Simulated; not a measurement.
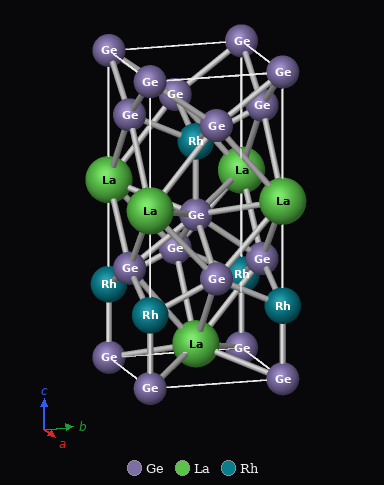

Crystal structure, ball-and-stick style, seen slightly off an axis. The parallelepiped is the conventional unit cell. Cell: a = 4.46 Å, b = 4.46 Å, c = 10.15 Å, α = 90.00°, β = 90.00°, γ = 90.00°.

The structure comes from a structure listed in the Materials Project. Earlier steps of the study may have refined or changed the cell and positions. It went into a calculation with the program.

Question: In words:

Answer: This is LaGe3Rh. Its lattice is body-centred tetragonal, its space group I4mm (No. 107). Content of the cell: 2 La, 6 Ge, 2 Rh (Z = 2).

Run with DFT PBE, scalar-relativistic, plane waves, PAW and these settings: a kinetic-energy cutoff of 420 eV, k-points about 0.20 Å⁻¹ apart, Gaussian smearing of 0.05 eV, no spin polarisation.

Question: Metal or not?

Answer: A metal: bands cross the Fermi level.

Question: Predict the Bader charges.

Answer: La +1.48 e; Ge -0.40 to -0.09 e; Rh -0.89 e.

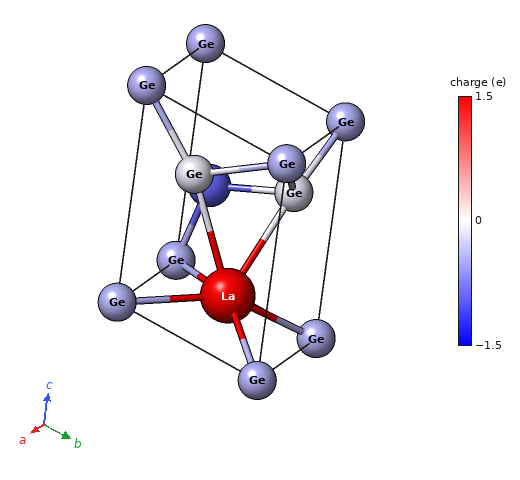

The atoms coloured by those charges. The run's cell of 5 atoms is drawn in a reduced setting, so axes and origin can differ from the first picture.

Question: Is this an equilibrium geometry for the method given?

Answer: Yes. The largest force is 0.01 eV/Å. The pressure is 0.0 GPa, close to zero.

Cost: the PBE single point behind this (5 atoms in its input) needed 2.4 min on 4 threads of Arm Neoverse N1, with a peak memory of 1.2 GiB. The command was `dft run input.yaml --threads 4 --pin off --max-ram 7168MiB --backend cpu --events-out ev --progress --plain --runs-dir out`. The host was shared, and the program was a development build.
